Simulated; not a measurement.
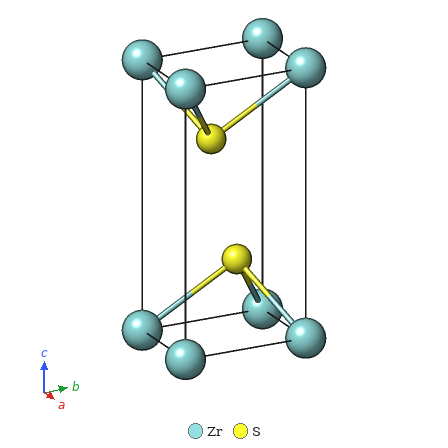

System: a slab cut from ZrS₂ (slab content Zr₄S₈), space group P-3m1 (No. 164). The picture shows the bulk cell.

Structure:
```
CELL_PARAMETERS angstrom
3.62783 0.00000 0.00000
-1.81392 3.14179 0.00000
0.00000 0.00000 5.88570
ATOMIC_POSITIONS crystal
Zr 0.00000 0.00000 0.00000
S 0.33333 0.66667 0.24682
S 0.66667 0.33333 0.75318
```

Calculation: spacing and rumpling of the atomic planes of a slab cut from the relaxed bulk cell along the Miller plane (conventional indices), bottom to top, after all atoms relax, plane waves with PAW datasets, Γ-centred k mesh. Level: PBEsol, no spin polarisation.

- space group in which the indices count: 164
- Miller index h: 0
- Miller index k: 1
- Miller index l: 1
- top plane: ZrS2
- bottom plane: ZrS2
- planes: 4
- surface cell: (1, 1)
- slab thickness as cut: 8.79 Å
- vacuum: 15 Å
- surface area: 24.2 Å²
- surface a: 3.628 Å
- surface b: 6.914 Å
- surface angle: 105.2 °
- slab atoms: 12
- wave cutoff: 420 eV
- k mesh: 8×4×1
- occupations: Gaussian
- smearing width: 0.05 eV
- boundary: dipole corrected

Describe the result: the spacing change of each pair of planes. The cases: 1–2; 2–3; 3–4.

2–3 gives −0.024 Å, 1–2 0.086 Å and 3–4 0.086 Å. The spacing to next, in Å, is 2.857 for 1–2, 2.747 for 2–3 and 2.857 for 3–4.

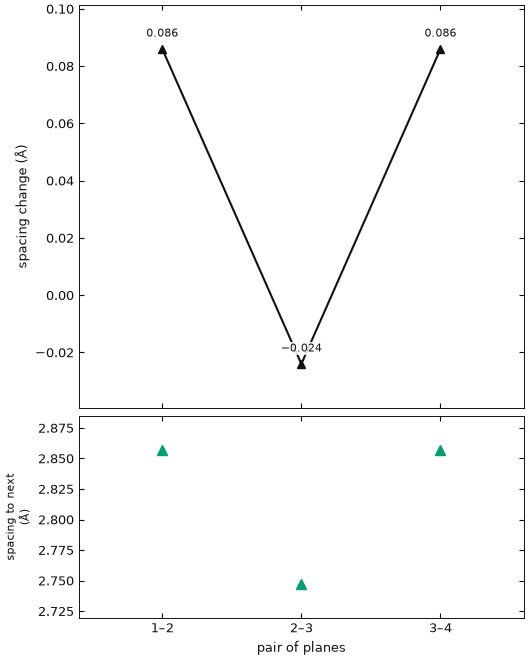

Caveats: k mesh lowers the symmetry; odd k mesh can miss points on the zone edge.

Wall time of the runs: PBEsol cell relaxation (3 atoms), 16 s on 2 threads; PBEsol single point (2 runs, 3 to 12 atoms), 42 to 68 s each on one thread; PBEsol relaxation (12 atoms), 10 min on one thread. They ran on Arm Neoverse V1 or Intel Xeon at 2.5 GHz (Skylake/Cascade Lake), where recorded. Each time covers all that its run computed. Some hosts were shared, so the times are rough. The program was a development build.
